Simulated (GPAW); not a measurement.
# Cu3N (Pm-3m) in GPAW: convergence with k mesh

Aim: find how far k mesh must go before the results for Cu3N settle, at LDA. This setting moves, with any that are tied to it; all else stays.

All numbers are computed with GPAW 26.7.0; they aren't measurements. Logs are shortened: lines on timing, memory, paths and dates and some standing lists are left out, and cuts for length are marked. The log counts tension as positive stress, the text compression.

### Step 1. The crystal as given

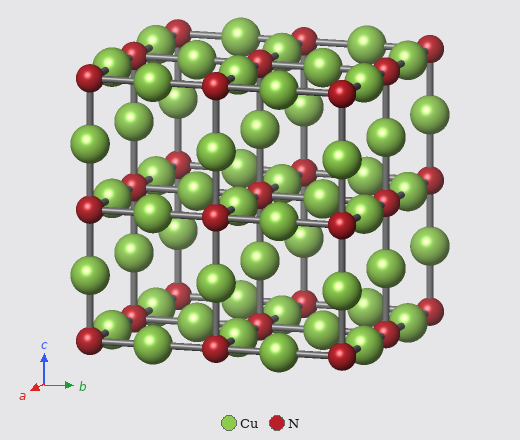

The structure, seen slightly off an axis (copper green, nitrogen red).

### Step 2. With k mesh 2 × 2 × 2

Contents of run.py:

```python
from ase.dft.bandgap import bandgap
from ase.io import read, write
from ase.units import GPa
from gpaw import GPAW, PW

atoms = read('POSCAR')

calc = GPAW(mode=PW(800),
            xc='LDA',
            kpts={'size': (2, 2, 2), 'gamma': True},
            occupations={'name': 'fermi-dirac', 'width': 0.05},
            nbands=37,
            convergence={'density': 1e-05, 'energy': 1e-05},
            maxiter=100,
            txt='gpaw.txt')
atoms.calc = calc
energy = atoms.get_potential_energy()
forces = atoms.get_forces()
stress = atoms.get_stress()
calc.write('gs.gpw')
write('result.traj', atoms)
print(f'Energy: {energy:.6f} eV')
print('Forces (eV/A):')
print(forces.round(4))
print('Stress (GPa):', (stress / GPa).round(3))
print('Fermi level:', round(calc.get_fermi_level(), 4), 'eV')
print(f'Gap: {bandgap(calc)[0]:.4f} eV, direct: {bandgap(calc, direct=True)[0]:.4f} eV')
```

Contents of POSCAR:

```
Cu3N
1.0
    3.8070000000      0.0000000000      0.0000000000
    0.0000000000      3.8070000000      0.0000000000
    0.0000000000      0.0000000000      3.8070000000
Cu N
3 1
Direct
    0.0000000000      0.0000000000      0.5000000000
    0.0000000000      0.5000000000      0.0000000000
    0.5000000000      0.0000000000      0.0000000000
    0.0000000000      0.0000000000      0.0000000000
```

Potentials or basis: the program's PAW data sets (release 1.2.1) made for this functional, pw.

On the command line:

```sh
OMP_NUM_THREADS=1 python run.py
```

Run time: 7.4 s. Hardware: 1 thread of Intel Xeon Platinum 8488C (Sapphire Rapids), shared host; peak memory 0.18 GiB.

Results:

| Quantity | Value |
| --- | --- |
| Free energy | -20.9658 eV |
| Pressure | -5.1 GPa |
| Band gap on the k mesh | 0.09 eV, indirect (least direct gap 0.68 eV) |

### Step 3. With k mesh 3 × 3 × 3

Changes to run.py since step 2:

```diff
@@ -9,3 +9,3 @@
             xc='LDA',
-            kpts={'size': (2, 2, 2), 'gamma': True},
+            kpts={'size': (3, 3, 3), 'gamma': True},
             occupations={'name': 'fermi-dirac', 'width': 0.05},
```

POSCAR is that of step 2.

Potentials or basis: the program's PAW data sets (release 1.2.1) made for this functional, pw.

On the command line:

```sh
OMP_NUM_THREADS=1 python run.py
```

It took 7 s on 1 thread of Intel Xeon Platinum 8488C (Sapphire Rapids), shared host; peak memory 0.17 GiB.

What came out:

```
Free energy            : -22.1293 eV
Pressure               : -8.6 GPa
Band gap on the k mesh : 1.66 eV, indirect (least direct gap 2.86 eV)
```

### Step 4. With k mesh 4 × 4 × 4

Changes to run.py since step 3:

```diff
@@ -9,3 +9,3 @@
             xc='LDA',
-            kpts={'size': (3, 3, 3), 'gamma': True},
+            kpts={'size': (4, 4, 4), 'gamma': True},
             occupations={'name': 'fermi-dirac', 'width': 0.05},
```

POSCAR is that of step 3.

On the command line:

```sh
OMP_NUM_THREADS=1 python run.py
```

It took 13 s on 1 thread of Intel Xeon Platinum 8488C (Sapphire Rapids), shared host; peak memory 0.19 GiB.

The run converged. Its results:

```yaml
Free_energy: -21.9898 eV
Pressure: -7.4 GPa
Band_gap_on_the_k_mesh: 0.18 eV, indirect (least direct gap 0.71 eV)
```

### Step 5. With k mesh 5 × 5 × 5

Changes to run.py since step 4:

```diff
@@ -9,3 +9,3 @@
             xc='LDA',
-            kpts={'size': (4, 4, 4), 'gamma': True},
+            kpts={'size': (5, 5, 5), 'gamma': True},
             occupations={'name': 'fermi-dirac', 'width': 0.05},
```

POSCAR is that of step 4.

On the command line:

```sh
OMP_NUM_THREADS=1 python run.py
```

It took 13 s on 1 thread of Intel Xeon Platinum 8488C (Sapphire Rapids), shared host; peak memory 0.19 GiB.

The run converged. Its results:

```yaml
Free_energy: -22.0630 eV
Pressure: -8.2 GPa
Band_gap_on_the_k_mesh: 1.43 eV, indirect (least direct gap 1.81 eV)
```

### Step 6. With k mesh 6 × 6 × 6

Changes to run.py since step 5:

```diff
@@ -9,3 +9,3 @@
             xc='LDA',
-            kpts={'size': (5, 5, 5), 'gamma': True},
+            kpts={'size': (6, 6, 6), 'gamma': True},
             occupations={'name': 'fermi-dirac', 'width': 0.05},
```

POSCAR is that of step 5.

Potentials or basis: the program's PAW data sets (release 1.2.1) made for this functional, pw.

On the command line:

```sh
OMP_NUM_THREADS=1 python run.py
```

Run time: 24 s. Hardware: 1 thread of Intel Xeon Platinum 8488C (Sapphire Rapids), shared host; peak memory 0.2 GiB.

It converged, with:

```yaml
Free_energy: -22.0384 eV
Pressure: -7.8 GPa
Band_gap_on_the_k_mesh: 0.20 eV, indirect (least direct gap 0.74 eV)
```

### Step 7. With k mesh 8 × 8 × 8

Changes to run.py since step 6:

```diff
@@ -9,3 +9,3 @@
             xc='LDA',
-            kpts={'size': (6, 6, 6), 'gamma': True},
+            kpts={'size': (8, 8, 8), 'gamma': True},
             occupations={'name': 'fermi-dirac', 'width': 0.05},
```

POSCAR is that of step 6.

On the command line:

```sh
OMP_NUM_THREADS=1 python run.py
```

Run time: 39 s. Hardware: 1 thread of Intel Xeon Platinum 8488C (Sapphire Rapids), shared host; peak memory 0.24 GiB.

Results (log left out):

* Free energy: -22.0455 eV
* Pressure: -7.9 GPa
* Band gap on the k mesh: 0.20 eV, indirect (least direct gap 0.73 eV)

### Step 8. With k mesh 9 × 9 × 9

Changes to run.py since step 7:

```diff
@@ -9,3 +9,3 @@
             xc='LDA',
-            kpts={'size': (8, 8, 8), 'gamma': True},
+            kpts={'size': (9, 9, 9), 'gamma': True},
             occupations={'name': 'fermi-dirac', 'width': 0.05},
```

POSCAR is that of step 7.

Potentials or basis: the program's PAW data sets (release 1.2.1) made for this functional, pw.

On the command line:

```sh
OMP_NUM_THREADS=1 python run.py
```

gpaw.txt:

```text
__  _  _
 | _ |_)|_||  |
 |__||  | ||/\| - 26.7.0

Input parameters:
  mode=PW(ecut=800.0),
  convergence={'density': 1e-05, 'energy': 1e-05},
  kpts=MonkhorstPack(size=(9, 9, 9), gamma=True),
  maxiter=100,
  nbands=37,
  occupations=Occupations(name='fermi-dirac', width=0.05),
  xc=XC(name='LDA')

Diagonalizing LCAO Hamiltonian
Converting LCAO to pw mode
   .--------.
  /|        |
 * |        |
 | |        |
 | |        |
 Cu.--------.
 |Cu       /
 N---Cu---*

Atoms  # Å, Bohr magnetons
|   | symbol |        x |        y |        z |    initial magnetic moments |
|---|--------|----------|----------|----------|-----------------------------|
| 0 |     Cu | 0.000000 | 0.000000 | 1.903500 | ( 0.0000,  0.0000,  0.0000) |
| 1 |     Cu | 0.000000 | 1.903500 | 0.000000 | ( 0.0000,  0.0000,  0.0000) |
| 2 |     Cu | 1.903500 | 0.000000 | 0.000000 | ( 0.0000,  0.0000,  0.0000) |
| 3 |      N | 0.000000 | 0.000000 | 0.000000 | ( 0.0000,  0.0000,  0.0000) |

Unit cell  # Å
| periodic |        x |        y |        z |  lengths |    angles |
|----------|----------|----------|----------|----------|-----------|
|      yes | 3.807000 | 0.000000 | 0.000000 | 3.807000 | 90.000000 |
|      yes | 0.000000 | 3.807000 | 0.000000 | 3.807000 | 90.000000 |
|      yes | 0.000000 | 0.000000 | 3.807000 | 3.807000 | 90.000000 |

Number of symmetries: 48
Symmetry operations  # r_c * U_cc + t_c -> r_c
|    | kind |            matrix            |
|----|------|------------------------------|
|  0 |  E   |  1, 0, 0,  0, 1, 0,  0, 0, 1 |
|  1 |  σ   |  1, 0, 0,  0, 1, 0,  0, 0,-1 |
|  2 |  σ   |  1, 0, 0,  0, 0, 1,  0, 1, 0 |
|  3 |  C4  |  1, 0, 0,  0, 0, 1,  0,-1, 0 |
|  4 |  C4  |  1, 0, 0,  0, 0,-1,  0, 1, 0 |
|  5 |  σ   |  1, 0, 0,  0, 0,-1,  0,-1, 0 |
|  6 |  σ   |  1, 0, 0,  0,-1, 0,  0, 0, 1 |
|  7 |  C2  |  1, 0, 0,  0,-1, 0,  0, 0,-1 |
|  8 |  σ   |  0, 1, 0,  1, 0, 0,  0, 0, 1 |
|  9 |  C2  |  0, 1, 0,  1, 0, 0,  0, 0,-1 |
| 10 |  C3  |  0, 1, 0,  0, 0, 1,  1, 0, 0 |
| 11 |  S6  |  0, 1, 0,  0, 0, 1, -1, 0, 0 |
| 12 |  S6  |  0, 1, 0,  0, 0,-1,  1, 0, 0 |
| 13 |  C3  |  0, 1, 0,  0, 0,-1, -1, 0, 0 |
| 14 |  C4  |  0, 1, 0, -1, 0, 0,  0, 0, 1 |
| 15 |  S4  |  0, 1, 0, -1, 0, 0,  0, 0,-1 |
| 16 |  C3  |  0, 0, 1,  1, 0, 0,  0, 1, 0 |
| 17 |  S6  |  0, 0, 1,  1, 0, 0,  0,-1, 0 |
| 18 |  σ   |  0, 0, 1,  0, 1, 0,  1, 0, 0 |
| 19 |  C4  |  0, 0, 1,  0, 1, 0, -1, 0, 0 |
| 20 |  C2  |  0, 0, 1,  0,-1, 0,  1, 0, 0 |
| 21 |  S4  |  0, 0, 1,  0,-1, 0, -1, 0, 0 |
| 22 |  S6  |  0, 0, 1, -1, 0, 0,  0, 1, 0 |
| 23 |  C3  |  0, 0, 1, -1, 0, 0,  0,-1, 0 |
| 24 |  S6  |  0, 0,-1,  1, 0, 0,  0, 1, 0 |
| 25 |  C3  |  0, 0,-1,  1, 0, 0,  0,-1, 0 |
| 26 |  C4  |  0, 0,-1,  0, 1, 0,  1, 0, 0 |
| 27 |  σ   |  0, 0,-1,  0, 1, 0, -1, 0, 0 |
| 28 |  S4  |  0, 0,-1,  0,-1, 0,  1, 0, 0 |
| 29 |  C2  |  0, 0,-1,  0,-1, 0, -1, 0, 0 |
| 30 |  C3  |  0, 0,-1, -1, 0, 0,  0, 1, 0 |
| 31 |  S6  |  0, 0,-1, -1, 0, 0,  0,-1, 0 |
| 32 |  C4  |  0,-1, 0,  1, 0, 0,  0, 0, 1 |
| 33 |  S4  |  0,-1, 0,  1, 0, 0,  0, 0,-1 |
| 34 |  S6  |  0,-1, 0,  0, 0, 1,  1, 0, 0 |
| 35 |  C3  |  0,-1, 0,  0, 0, 1, -1, 0, 0 |
| 36 |  C3  |  0,-1, 0,  0, 0,-1,  1, 0, 0 |
| 37 |  S6  |  0,-1, 0,  0, 0,-1, -1, 0, 0 |
| 38 |  σ   |  0,-1, 0, -1, 0, 0,  0, 0, 1 |
| 39 |  C2  |  0,-1, 0, -1, 0, 0,  0, 0,-1 |
| 40 |  σ   | -1, 0, 0,  0, 1, 0,  0, 0, 1 |
| 41 |  C2  | -1, 0, 0,  0, 1, 0,  0, 0,-1 |
| 42 |  C2  | -1, 0, 0,  0, 0, 1,  0, 1, 0 |
| 43 |  S4  | -1, 0, 0,  0, 0, 1,  0,-1, 0 |
[... 67 lines left out ...]
    |------|--------|-------------|----------|
    |   4s |  1.000 |      -4.857 |    1.164 |
    |   4p |  0.000 |      -0.783 |    1.164 |
    |   3d | 10.000 |      -5.324 |    1.058 |
    |    s |        |      22.354 |    1.164 |
    |    p |        |      26.429 |    1.164 |
    |    d |        |      21.887 |    1.058 |

    Using partial waves for Cu as LCAO basis

  N:
    name:    Nitrogen
    Z:       7.0
    valence: 5
    core:    2
    charge:  0.0  # [|e|]
    compensation charges:
      type: gauss
      rc: 0.18  # [Å]
      lmax: 2
    cutoffs:
      filter: 1.11  # [Å]
      core: 0.96  # [Å]
    projectors
    | kind |    occ | energy [eV] | rcut [Å] |
    |------|--------|-------------|----------|
    |   2s |  2.000 |     -18.420 |    0.603 |
    |   2p |  3.000 |      -7.237 |    0.529 |
    |    s |        |       8.791 |    0.603 |
    |    p |        |      19.974 |    0.529 |
    |    d |        |       0.000 |    0.577 |

    Using partial waves for N as LCAO basis

Reference energy: -136324.165586  # eV

eigensolver:
  PPCG
  Converge bands: occupied
  niter=2

density mixing:
  MSR1-Mixer
  Pratt-step length: 0.05
  Maximum mixing coefficient: 0.75
  Old densities: 10
  SVD Regularization: 0.005
  Good broyden scale: 1.0
  Trust region scale: 1.0
  Backstep threshold: 4.0
  History deletion threshold: 6.0
  Fourier metric: weight=20.0, sigma=0.015

occupation numbers:
  Fermi-Dirac:
    width: 0.0500  # eV

poisson solver:
  ecut: 6400.0  # eV

xc functional:
  name: None

convergence criteria:
- Maximum integral of absolute [dens]ity change: 1e-05 electrons / valence electron
- Maximum [total energy] change in last 3 cyles: 1e-05 eV / valence electron
- Maximum integral of absolute [eigenst]ate change: 4e-08 eV^2 / valence electron
maximum number of iterations: 100

SCF iterations
|iter     | |      energy | eigst |  dens |
|---------|-|-------------|-------|-------|
|iter:   1| |  -26.593173 | +0.48 |       |
|iter:   2| |  -24.808205 | -1.49 | -0.91 |
|iter:   3| |  -22.153085 | -1.02 | -1.03 |
|iter:   4| |  -22.094802 | -3.05 | -1.77 |
|iter:   5| |  -22.054599 | -3.05 | -1.90 |
|iter:   6| |  -22.048534 | -4.35 | -2.40 |
|iter:   7| |  -22.048443 | -5.42 | -3.17 |
|iter:   8| |  -22.048425c| -5.78 | -3.57 |
|iter:   9| |  -22.048425c| -7.87c| -4.51 |
|iter:  10| |  -22.048425c| -7.52c| -4.79 |
|iter:  11| |  -22.048425c| -8.62c| -5.61c|

Converged in 11 steps
Energy contributions relative to reference atoms: (reference = -136324.165586)

Energy contributions:
  Kinetic:         -21.785068
  Coulomb:          13.897362
  Zero:              0.262997
  External:          0.000000
  Xc:              -14.423693
  Entropy:          -0.000046
  Spinorbit:         0.000000
  ----------------------------
  Free energy:     -22.048448
  Extrapolated:    -22.048425

dipole moment: (-26.006713, -26.006713, -26.006713)  # |e|*Ang

Fermi level: 5.311
Eigenvalues  # (at kpt = [0.000, 0.000, 0.000])
| band index |      eig [eV] | occ [0-2] |
|------------|---------------|-----------|
|          0 |       -11.581 |     2.000 |
|        ... |               |           |
|         11 |         2.474 |     2.000 |
|         12 |         2.729 |     2.000 |
|         13 |         2.729 |     2.000 |
|         14 |         2.729 |     2.000 |
|         15 |         3.259 |     2.000 |
|         16 |         3.259 |     2.000 |
[... 8 lines left out ...]
|         25 |        17.314 |     0.000 |
|         26 |        17.314 |     0.000 |
|        ... |               |           |
|         36 |        24.699 |     0.000 |

Gap: 0.738 eV
Transition (v -> c):
  (s=0, k=33, n=18, [0.44, 0.44, 0.33]) -> (s=0, k=30, n=19, [0.44, 0.44, 0.00])
Direct/indirect transitions are different
Direct gap: 1.142 eV
Transition at: (s=0, k=32, n=18, [0.44, 0.44, 0.22])

Forces  # eV/Ang
|        x |       y |       z |
|----------|---------|---------|
|  0.00000 | 0.00000 | 0.00000 |  # Cu   0
|  0.00000 | 0.00000 | 0.00000 |  # Cu   1
| -0.00000 | 0.00000 | 0.00000 |  # Cu   2
|  0.00000 | 0.00000 | 0.00000 |  # N    3

Stress tensor  # eV/Ang^3
|        x |        y |        z |
|----------|----------|----------|
| 0.049939 | 0.000000 | 0.000000 |
| 0.000000 | 0.049939 | 0.000000 |
| 0.000000 | 0.000000 | 0.049939 |

# Writing to gs.gpw (mode='')
```

Wall time 39 s (1 thread of Intel Xeon Platinum 8488C (Sapphire Rapids), shared host); peak memory 0.24 GiB.

What came out:

```
Free energy            : -22.0484 eV
Pressure               : -8.0 GPa
Band gap on the k mesh : 0.74 eV, indirect (least direct gap 1.14 eV)
```

### Step 9. Result

| k mesh | energy less the tightest run, at zero smearing (meV/atom) | pressure (GPa) | gap on the mesh (eV) | SCF cycles | CPU time (s) | peak memory (GiB) |
| --- | --- | --- | --- | --- | --- | --- |
| 2 × 2 × 2 | 276.32 | -5.10 | 0.089 | 12 | 7.4 | 0.18 |
| 3 × 3 × 3 | -20.23 | -8.63 | 1.663 | 11 | 6.9 | 0.17 |
| 4 × 4 × 4 | 15.15 | -7.40 | 0.180 | 11 | 13 | 0.19 |
| 5 × 5 × 5 | -3.65 | -8.17 | 1.430 | 11 | 13 | 0.19 |
| 6 × 6 × 6 | 2.70 | -7.84 | 0.200 | 11 | 24 | 0.2 |
| 8 × 8 × 8 | 0.87 | -7.95 | 0.205 | 11 | 39 | 0.24 |
| 9 × 9 × 9 | 0.00 | -8.00 | 0.738 | 11 | 39 | 0.24 |

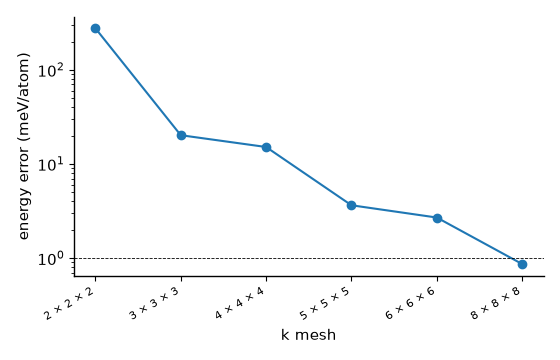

Size of the energy error against the tightest run, which is left out; errors under 0.01 meV/atom are drawn at 0.01, and the dashed line marks 1 meV/atom.

Against the tightest run, the energy stays within 1 meV/atom from 8 × 8 × 8 on; the pressure stays within 0.1 GPa from 8 × 8 × 8 on. Not settled before the last step: the gap on the mesh (to 0.01 eV). Meshes of other sizes hit other points, so gaps and Fermi surfaces needn't settle smoothly. The tightest run that finished is the yardstick and may itself not be fully converged.

Caveats: an odd mesh through Γ misses points on the zone boundary, where band edges often lie.
